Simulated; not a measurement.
## Run report: P, geometry relaxation (part 2 of 2)

Continued. System: P (1 atom in the cell). Method: DFT PBE+D3(BJ), scalar-relativistic, plane waves, PAW, no spin polarisation; cutoff 420 eV, 10×10×10 k-mesh, Gaussian smearing of 0.1 eV. The structure derives from an entry of the Crystallography Open Database.

Geometry of the input (Å; fractional positions):
```
4.2729  0.0000  0.0000
0.0000  4.2729  0.0000
0.0000  0.0000  4.3780
P  0.0000  0.0000  0.0000
```

## The program's output, continued
```
SCF iter   1: F=—  HF=-755.950035 eV  |F-HF|=—  |Δ(HF+E_count)|=         —  Δρ=7.29e-3  dr2=7.88e-3  ethr=1.59e-4  ⟨swp⟩=1.7  Hψ=9824  notcnv=0
preconditioner: auto → none  [metal: Δε(μ)=0.096 eV  Ē_g=14.901 eV  σ=0.100 eV  W_gap=0.45  n_scr=0 (ndim 8)  ℏωp=20.5 eV  f_vac=0.000  D(μ)=0.45/eV (n_scr^D=0)]
SCF iter   2: F=—  HF=-755.949753 eV  |F-HF|=—  |Δ(HF+E_count)|=   2.82e-4  Δρ=3.54e-3  dr2=1.68e-3  ethr=1.58e-4  ⟨swp⟩=1.0  Hψ=887  notcnv=0
SCF iter   3: F=—  HF=-755.950000 eV  |F-HF|=—  |Δ(HF+E_count)|=   2.47e-4  Δρ=3.13e-4  dr2=1.06e-5  ethr=3.36e-5  ⟨swp⟩=1.7  Hψ=1045  notcnv=0
SCF iter   4: F=—  HF=-755.950005 eV  |F-HF|=—  |Δ(HF+E_count)|=   5.27e-6  Δρ=2.51e-5  dr2=9.64e-8  ethr=2.00e-9  ⟨swp⟩=10.3  Hψ=7395  notcnv=0
SCF iter   5: F=-755.950005 eV  HF=-755.950005 eV  |F-HF|=4.17e-9  |Δ(HF+E_count)|=   1.65e-8  Δρ=5.03e-6  dr2=1.79e-9  ethr=1.93e-9  ⟨swp⟩=5.7  Hψ=3864  notcnv=0
SCF 10 converged in 5 iterations: F = -755.950005 eV  dr2 = 1.79e-9
  greatest PAW one-centre occupation: 0.810 electrons in one spin orbital (limit 2), on the P atom at site 0 (counted from 0), in its partial waves of l = 0
relax step  10: F+E_penalty+E_count = -755.95000491 eV  Δ(F+E_penalty+E_count) = -3.540e-1 eV  max|allowed force component| = 0.000e0 eV/Å  Δτ_max = 0.0000 Å  P = -12.899 GPa  Ω = 16.362 Å³  energy of the carried Pulay correction = +2.080e-3 eV  (5 SCF iters, dr2 threshold 1.00e-7 eV, accepted)
Crystal: 1 atoms, lattice volume = 13.864 Å³
Basis set: ecut = 420 eV, 257 PW (Γ), exchange–correlation on 60×60×60 points (8 copies of the dense FFT grid, shifted against one another)
iter 1 solved again at ethr=1.72e-4 eV; its pass at ethr=3.10e-3 eV (dr2=8.59e-3 eV) is discarded
SCF iter   1: F=—  HF=-756.096954 eV  |F-HF|=—  |Δ(HF+E_count)|=         —  Δρ=8.95e-3  dr2=8.63e-3  ethr=1.72e-4  ⟨swp⟩=1.0  Hψ=9475  notcnv=0
preconditioner: auto → none  [metal: Δε(μ)=0.083 eV  Ē_g=16.232 eV  σ=0.100 eV  W_gap=0.41  n_scr=0 (ndim 8)  ℏωp=22.3 eV  f_vac=0.000  D(μ)=0.33/eV (n_scr^D=0)]
SCF iter   2: F=—  HF=-756.096494 eV  |F-HF|=—  |Δ(HF+E_count)|=   4.60e-4  Δρ=4.38e-3  dr2=1.90e-3  ethr=1.72e-4  ⟨swp⟩=1.0  Hψ=882  notcnv=0
SCF iter   3: F=—  HF=-756.096614 eV  |F-HF|=—  |Δ(HF+E_count)|=   1.19e-4  Δρ=2.47e-4  dr2=5.23e-6  ethr=3.80e-5  ⟨swp⟩=1.0  Hψ=888  notcnv=0
SCF iter   4: F=—  HF=-756.096617 eV  |F-HF|=—  |Δ(HF+E_count)|=   3.56e-6  Δρ=2.14e-5  dr2=2.06e-8  ethr=2.00e-9  ⟨swp⟩=8.5  Hψ=6564  notcnv=0
SCF iter   5: F=-756.096617 eV  HF=-756.096617 eV  |F-HF|=6.91e-10  |Δ(HF+E_count)|=   2.23e-8  Δρ=2.24e-6  dr2=5.00e-10  ethr=4.13e-10  ⟨swp⟩=5.1  Hψ=3723  notcnv=0
SCF 11 converged in 5 iterations: F = -756.096617 eV  dr2 = 5.00e-10
  greatest PAW one-centre occupation: 0.798 electrons in one spin orbital (limit 2), on the P atom at site 0 (counted from 0), in its partial waves of l = 0
relax step  11: F+E_penalty+E_count = -756.09661750 eV  Δ(F+E_penalty+E_count) = -1.466e-1 eV  max|allowed force component| = 0.000e0 eV/Å  Δτ_max = 0.0000 Å  P = +0.882 GPa  Ω = 13.864 Å³  energy of the carried Pulay correction = +2.188e-3 eV  (5 SCF iters, dr2 threshold 1.00e-7 eV, accepted)
Crystal: 1 atoms, lattice volume = 13.962 Å³
iter 1 solved again at ethr=1.03e-6 eV; its pass at ethr=3.10e-3 eV (dr2=5.16e-5 eV) is discarded
SCF iter   1: F=—  HF=-756.097443 eV  |F-HF|=—  |Δ(HF+E_count)|=         —  Δρ=7.35e-4  dr2=5.87e-5  ethr=1.03e-6  ⟨swp⟩=2.7  Hψ=8519  notcnv=0
preconditioner: auto → none  [metal: Δε(μ)=0.065 eV  Ē_g=16.182 eV  σ=0.100 eV  W_gap=0.33  n_scr=0 (ndim 8)  ℏωp=22.2 eV  f_vac=0.000  D(μ)=0.39/eV (n_scr^D=0)]
SCF iter   2: F=—  HF=-756.097432 eV  |F-HF|=—  |Δ(HF+E_count)|=   1.07e-5  Δρ=3.20e-4  dr2=1.01e-5  ethr=1.03e-6  ⟨swp⟩=1.0  Hψ=892  notcnv=0
SCF iter   3: F=-756.097431 eV  HF=-756.097431 eV  |F-HF|=2.49e-8  |Δ(HF+E_count)|=   5.62e-7  Δρ=3.04e-5  dr2=8.60e-8  ethr=2.00e-9  ⟨swp⟩=8.5  Hψ=6065  notcnv=0
SCF 12 converged in 3 iterations: F = -756.097431 eV  dr2 = 8.60e-8
relax step  12: F+E_penalty+E_count = -756.09743143 eV  Δ(F+E_penalty+E_count) = -8.139e-4 eV  max|allowed force component| = 0.000e0 eV/Å  Δτ_max = 0.0000 Å  P = -0.110 GPa  Ω = 13.962 Å³  energy of the carried Pulay correction = +2.184e-3 eV  (3 SCF iters, dr2 threshold 1.00e-7 eV, accepted)
Crystal: 1 atoms, lattice volume = 13.932 Å³
iter 1 solved again at ethr=3.62e-7 eV; its pass at ethr=3.10e-3 eV (dr2=1.81e-5 eV) is discarded
SCF iter   1: F=—  HF=-756.097540 eV  |F-HF|=—  |Δ(HF+E_count)|=         —  Δρ=4.65e-4  dr2=2.16e-5  ethr=3.62e-7  ⟨swp⟩=2.6  Hψ=8401  notcnv=0
preconditioner: auto → none  [metal: Δε(μ)=0.057 eV  Ē_g=16.197 eV  σ=0.100 eV  W_gap=0.31  n_scr=0 (ndim 8)  ℏωp=22.2 eV  f_vac=0.000  D(μ)=0.42/eV (n_scr^D=0)]
SCF iter   2: F=—  HF=-756.097536 eV  |F-HF|=—  |Δ(HF+E_count)|=   4.33e-6  Δρ=1.97e-4  dr2=3.52e-6  ethr=3.62e-7  ⟨swp⟩=1.0  Hψ=890  notcnv=0
SCF iter   3: F=-756.097536 eV  HF=-756.097536 eV  |F-HF|=8.14e-9  |Δ(HF+E_count)|=   2.65e-7  Δρ=1.86e-5  dr2=3.17e-8  ethr=2.00e-9  ⟨swp⟩=7.9  Hψ=5674  notcnv=0
SCF 13 converged in 3 iterations: F = -756.097536 eV  dr2 = 3.17e-8
relax step  13: F+E_penalty+E_count = -756.09753577 eV  Δ(F+E_penalty+E_count) = -1.043e-4 eV  max|allowed force component| = 0.000e0 eV/Å  Δτ_max = 0.0000 Å  P = +0.177 GPa  Ω = 13.932 Å³  energy of the carried Pulay correction = +2.185e-3 eV  (3 SCF iters, dr2 threshold 1.00e-7 eV, accepted)
Crystal: 1 atoms, lattice volume = 13.950 Å³
iter 1 solved again at ethr=1.43e-8 eV; its pass at ethr=3.10e-3 eV (dr2=7.14e-7 eV) is discarded
SCF iter   1: F=—  HF=-756.097545 eV  |F-HF|=—  |Δ(HF+E_count)|=         —  Δρ=8.05e-5  dr2=7.35e-7  ethr=1.43e-8  ⟨swp⟩=2.4  Hψ=8334  notcnv=0
preconditioner: auto → none  [metal: Δε(μ)=0.060 eV  Ē_g=16.186 eV  σ=0.100 eV  W_gap=0.33  n_scr=0 (ndim 8)  ℏωp=22.2 eV  f_vac=0.000  D(μ)=0.41/eV (n_scr^D=0)]
SCF iter   2: F=—  HF=-756.097545 eV  |F-HF|=—  |Δ(HF+E_count)|=   5.76e-8  Δρ=3.87e-5  dr2=1.57e-7  ethr=1.43e-8  ⟨swp⟩=1.0  Hψ=882  notcnv=0
SCF iter   3: F=-756.097545 eV  HF=-756.097545 eV  |F-HF|=2.42e-10  |Δ(HF+E_count)|=   7.20e-9  Δρ=2.35e-6  dr2=4.97e-10  ethr=1.85e-9  ⟨swp⟩=7.9  Hψ=4540  notcnv=0
SCF 14 converged in 3 iterations: F = -756.097545 eV  dr2 = 4.97e-10
relax step  14: F+E_penalty+E_count = -756.09754536 eV  Δ(F+E_penalty+E_count) = -9.592e-6 eV  max|allowed force component| = 0.000e0 eV/Å  Δτ_max = 0.0000 Å  P = +0.002 GPa  Ω = 13.950 Å³  energy of the carried Pulay correction = +2.184e-3 eV  (3 SCF iters, dr2 threshold 9.27e-8 eV, accepted)
Basis set: ecut = 420 eV, 257 PW (Γ), exchange–correlation on 36×36×36 points (8 copies of the dense FFT grid, shifted against one another)
Initial wavefunctions: pseudopotential atomic-orbital guess (no wavefunctions were taken with the density)
iter 1 solved again at ethr=2.05e-7 eV; its pass at ethr=3.10e-3 eV (dr2=1.03e-5 eV) is discarded
SCF iter   1: F=—  HF=-756.097035 eV  |F-HF|=—  |Δ(HF+E_count)|=         —  Δρ=1.73e-4  dr2=2.96e-7  ethr=2.05e-7  ⟨swp⟩=3.3  Hψ=10669  notcnv=0
SCF iter   2: F=—  HF=-756.097038 eV  |F-HF|=—  |Δ(HF+E_count)|=   2.86e-6  Δρ=8.75e-5  dr2=7.60e-8  ethr=5.91e-9  ⟨swp⟩=2.1  Hψ=1195  notcnv=0
SCF iter   3: F=—  HF=-756.097039 eV  |F-HF|=—  |Δ(HF+E_count)|=   1.27e-6  Δρ=8.51e-7  dr2=1.74e-11  ethr=1.52e-9  ⟨swp⟩=2.0  Hψ=1207  notcnv=0
SCF iter   4: F=-756.097039 eV  HF=-756.097039 eV  |F-HF|=5.57e-12  |Δ(HF+E_count)|=  7.71e-11  Δρ=2.32e-7  dr2=1.14e-12  ethr=1.00e-12  ⟨swp⟩=6.8  Hψ=4302  notcnv=0
SCF 15 converged in 4 iterations: F = -756.097039 eV  dr2 = 1.14e-12
relax step  15: F+E_penalty+E_count = -756.09703897 eV  Δ(F+E_penalty+E_count) = +5.064e-4 eV  max|allowed force component| = 0.000e0 eV/Å  Δτ_max = 0.0000 Å  P = +0.005 GPa  Ω = 13.950 Å³  stress off target by 7.88e-3 GPa  SCF on the basis re-selected at this cell (its energy is not comparable with the rows above)  (4 SCF iters)
```

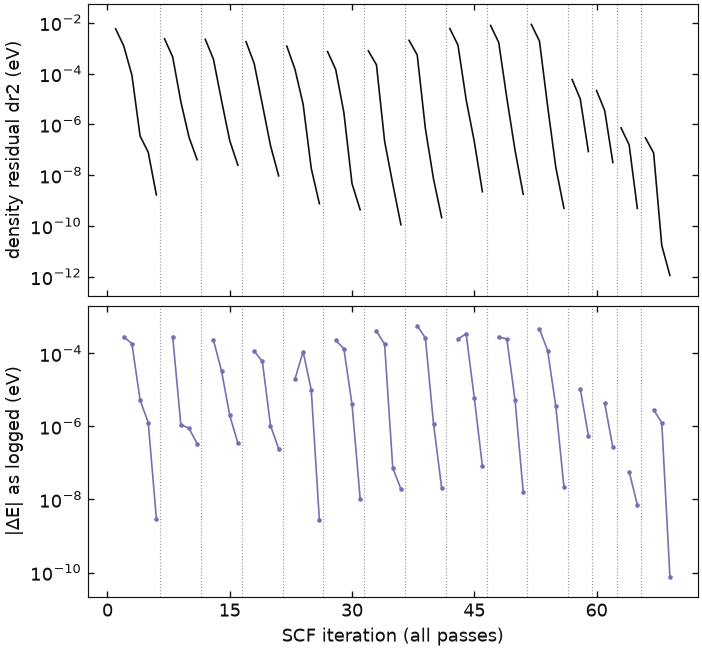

Figure 1. Convergence of the self-consistent field: density residual dr2 and size of the energy change against the SCF iteration. The dotted lines part the SCF passes of the relaxation: geometry steps, rejected trials and re-solves on a re-selected basis. The 15 passes take 3 to 6 iterations each, 69 in all.

```
basis re-selected at this cell: Δ(F+E_penalty+E_count) = +5.064e-4 eV, ΔP = +0.003 GPa vs the last step (what re-selecting the basis moved, of the pressure what is left beyond the Pulay correction that the steps carried, after the strain that the cell walked since its last selection, with what the two solves' SCF thresholds leave and, on support functions, any second-order correction that the steps lacked; it is no measure of the basis error at this ecutwfc). The dense FFT grid was sized anew with the basis: this SCF ran on 18×18×18 points, the steps before it on 30×30×30, so part of this shift can come from that change (see relax.cell in the input reference). This SCF's stress stands 7.88e-3 GPa from its target on what of the cell is left free (relax.cell.stress_tol is 5.00e-2 GPa) and its largest allowed force component is 0.00e0 eV/Å (relax.f_tol is 5.00e-3 eV/Å): within both
SCF converged after 4 iterations
Free energy (F): -756.097039 eV
Harris-Foulkes:  -756.097039 eV  (|F-HF|=5.57e-12)
Internal energy: -756.094965 eV  (E = F + TS)
E sigma→0 (E₀):  -756.096002 eV
Entropy (-TS):   -0.002074 eV (-2.074 meV/atom)
Fermi energy:    11.865030 eV
--- Per-component energies (eV) ---
  E_band       = 23.945844
  E_kinetic    = 72.643091
  E_local      = -22.926631  (includes V_loc(G=0)·N_el)
  E_nonlocal   = 33.328255
  E_hartree    = 5.340998
  E_xc         = -62.599641
  E_vxc        = -62.338020  (∫ρ·V_xc dr)
  E_paw        = -569.227316  (= ΣΔE_a)
  E_vpaw       = -7.442849  (= ΣTr[D̂ρ^β])
  E_aug_tail   = 0.000003  (compensation charges beyond the density's cutoff)
  E_ewald      = -212.147111
  E_disp       = -0.506612  (pairwise vdW)
  E_smearing   = -0.002074  (= −TS)
  E_closure    = 0.000000  (closes the sum)
  Σ components = -756.097039   (vs F -756.097039, Δ=0.00e0)
--- Forces (eV/Å), atoms counted from 1 ---
  atom   1  P      0.00000000    -0.00000000     0.00000000
  max |Σ_I F_I| component: 1.23e-32 eV/Å
--- Stress (GPa, compression-positive) ---
        0.007880       0.000000       0.000000
        0.000000       0.007880       0.000000
        0.000000       0.000000      -0.001501
  P = ⅓ Tr σ = 0.0048 GPa (0.048 kbar)
--- Band table (eV; the first three rows and the last of 126) ---
  k-point 0: bands = ["-5.2405", "16.9614", "16.9634", "16.9634", "18.3658", "18.3664", "26.5029"]
  k-point 1: bands = ["-5.0048", "13.8098", "17.1499", "17.1499", "18.5502", "21.1899", "27.3210"]
  k-point 2: bands = ["-4.3044", "10.1915", "17.6947", "17.6947", "19.0748", "23.6543", "29.7568"]
  k-point 125: bands = ["9.4712", "9.4712", "9.4721", "10.5515", "16.2012", "16.2018", "16.2018"]
--- Relaxed structure (14 steps of the walk, 14 accepted, 1 SCFs on fresh bases) ---
  F+E_penalty+E_count = -756.09703897 eV   max|allowed force component| = 0.000e0 eV/Å   (the final SCF, on the basis selected at the relaxed cell)
  cell:  # Å, volume = 13.9505 Å³
    - [2.4072602640506595, -9.551970630574865e-35, 0.0]
    - [-9.551970630574865e-35, 2.4072602640506595, 0.0]
    - [0.0, 0.0, 2.4073686089505473]
  atoms:
    - { symbol: P, position: [0.0, 0.0, 0.0] }
```

## Trajectory as extended XYZ (Å, eV, eV/Å), 15 frames, from step=1 to step=15
```
1
Lattice="4.2729 0.0000 0.0000 0.0000 4.2729 0.0000 0.0000 0.0000 4.3780" Properties=species:S:1:pos:R:3:forces:R:3 step=1 energy=-751.53566 pressure_GPa=-3.88
P     0.0000    0.0000    0.0000    0.0000   0.0000   0.0000
1
Lattice="4.0671 0.0000 0.0000 0.0000 4.0671 0.0000 0.0000 0.0000 4.1848" Properties=species:S:1:pos:R:3:forces:R:3 step=2 energy=-751.83878 pressure_GPa=-5.24
P     0.0000    0.0000    0.0000    0.0000   0.0000   0.0000
1
Lattice="3.8585 0.0000 0.0000 0.0000 3.8585 0.0000 0.0000 0.0000 3.9929" Properties=species:S:1:pos:R:3:forces:R:3 step=3 energy=-752.21119 pressure_GPa=-7.02
P     0.0000    0.0000    0.0000    0.0000   0.0000   0.0000
1
Lattice="3.6499 0.0000 0.0000 0.0000 3.6499 0.0000 0.0000 0.0000 3.8045" Properties=species:S:1:pos:R:3:forces:R:3 step=4 energy=-752.65519 pressure_GPa=-9.26
P     0.0000    0.0000    0.0000    0.0000   0.0000   0.0000
1
Lattice="3.4413 0.0000 0.0000 0.0000 3.4413 0.0000 0.0000 0.0000 3.6194" Properties=species:S:1:pos:R:3:forces:R:3 step=5 energy=-753.17050 pressure_GPa=-11.84
P     0.0000    0.0000    0.0000    0.0000   0.0000   0.0000
1
Lattice="3.2328 0.0000 0.0000 0.0000 3.2328 0.0000 0.0000 0.0000 3.4363" Properties=species:S:1:pos:R:3:forces:R:3 step=6 energy=-753.75159 pressure_GPa=-15.01
P     0.0000    0.0000    0.0000    0.0000   0.0000   0.0000
1
Lattice="3.0245 0.0000 0.0000 0.0000 3.0245 0.0000 0.0000 0.0000 3.2537" Properties=species:S:1:pos:R:3:forces:R:3 step=7 energy=-754.38366 pressure_GPa=-17.94
P     0.0000    0.0000    0.0000    0.0000   0.0000   0.0000
1
Lattice="2.8162 0.0000 0.0000 0.0000 2.8162 0.0000 0.0000 0.0000 3.0637" Properties=species:S:1:pos:R:3:forces:R:3 step=8 energy=-755.00241 pressure_GPa=-20.23
P     0.0000    0.0000    0.0000    0.0000   0.0000   0.0000
1
Lattice="2.6224 0.0000 0.0000 0.0000 2.6224 0.0000 0.0000 0.0000 2.8502" Properties=species:S:1:pos:R:3:forces:R:3 step=9 energy=-755.59598 pressure_GPa=-19.29
P     0.0000    0.0000    0.0000    0.0000   0.0000   0.0000
1
Lattice="2.4911 0.0000 0.0000 0.0000 2.4911 0.0000 0.0000 0.0000 2.6367" Properties=species:S:1:pos:R:3:forces:R:3 step=10 energy=-755.95001 pressure_GPa=-12.90
P     0.0000    0.0000    0.0000    0.0000   0.0000   0.0000
1
Lattice="2.3946 0.0000 0.0000 0.0000 2.3946 0.0000 0.0000 0.0000 2.4178" Properties=species:S:1:pos:R:3:forces:R:3 step=11 energy=-756.09662 pressure_GPa=0.88
P     0.0000    0.0000    0.0000    0.0000   0.0000   0.0000
1
Lattice="2.4047 0.0000 0.0000 0.0000 2.4047 0.0000 0.0000 0.0000 2.4146" Properties=species:S:1:pos:R:3:forces:R:3 step=12 energy=-756.09743 pressure_GPa=-0.11
P     0.0000    0.0000    0.0000    0.0000   0.0000   0.0000
1
Lattice="2.4061 0.0000 0.0000 0.0000 2.4061 0.0000 0.0000 0.0000 2.4066" Properties=species:S:1:pos:R:3:forces:R:3 step=13 energy=-756.09754 pressure_GPa=0.18
P     0.0000    0.0000    0.0000    0.0000   0.0000   0.0000
1
Lattice="2.4073 0.0000 0.0000 0.0000 2.4073 0.0000 0.0000 0.0000 2.4074" Properties=species:S:1:pos:R:3:forces:R:3 step=14 energy=-756.09754 pressure_GPa=0.00
P     0.0000    0.0000    0.0000    0.0000   0.0000   0.0000
1
Lattice="2.4073 0.0000 0.0000 0.0000 2.4073 0.0000 0.0000 0.0000 2.4074" Properties=species:S:1:pos:R:3:forces:R:3 step=15 energy=-756.09704 pressure_GPa=0.00
P     0.0000    0.0000    0.0000    0.0000   0.0000   0.0000
```

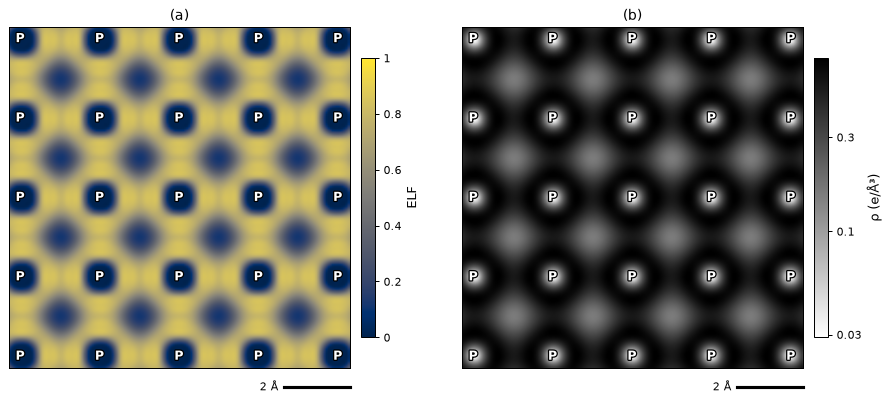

Figure 2. (a) ELF; (b) valence electron density on the (010) plane of the conventional cell. P–P (2.41 Å): the density is about 0.55 e/Å³ at the midpoint; the ELF peaks at about 0.85 between the atoms, which marks localised, shared-pair bonding. Away from the nuclei the density in this plane falls to 0.16 e/Å³ at its lowest. In a PAW calculation such maps are meaningful between the atoms, not at the nuclei.

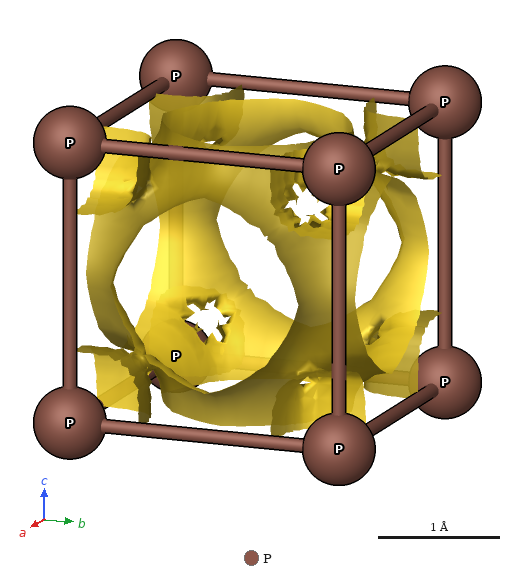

Figure 3. Isosurface of the electron localisation function at 0.7 (yellow), seen slightly off an axis. Only the valence region is drawn (cores and ρ < 0.01 e/Å³ removed). Sticks mark near contacts. The outline is the cell set on symmetry axes.

## Results in brief

```json
{"quantity": "outcome", "value": "converged"}
{"quantity": "space group (tolerance 0.01 Å)", "value": "P4/mmm (123) → Pm-3m (221)"}
{"quantity": "electrons treated", "value": "5"}
{"quantity": "free energy", "value": "−756.0970 eV"}
{"quantity": "Fermi energy", "value": "11.865 eV"}
{"quantity": "gap on the k-point mesh", "value": "none (metallic)"}
{"quantity": "pressure", "value": "0.00 GPa"}
{"quantity": "final volume", "value": "13.95 Å³"}
{"quantity": "largest force (length of the vector) at the end", "value": "under 0.001 eV/Å"}
{"quantity": "final cell", "value": "a = 2.407 Å, b = 2.407 Å, c = 2.407 Å, α = 90.00°, β = 90.00°, γ = 90.00°"}
{"quantity": "wall time", "value": "77 s"}
{"quantity": "peak memory", "value": "0.37 GiB"}
```
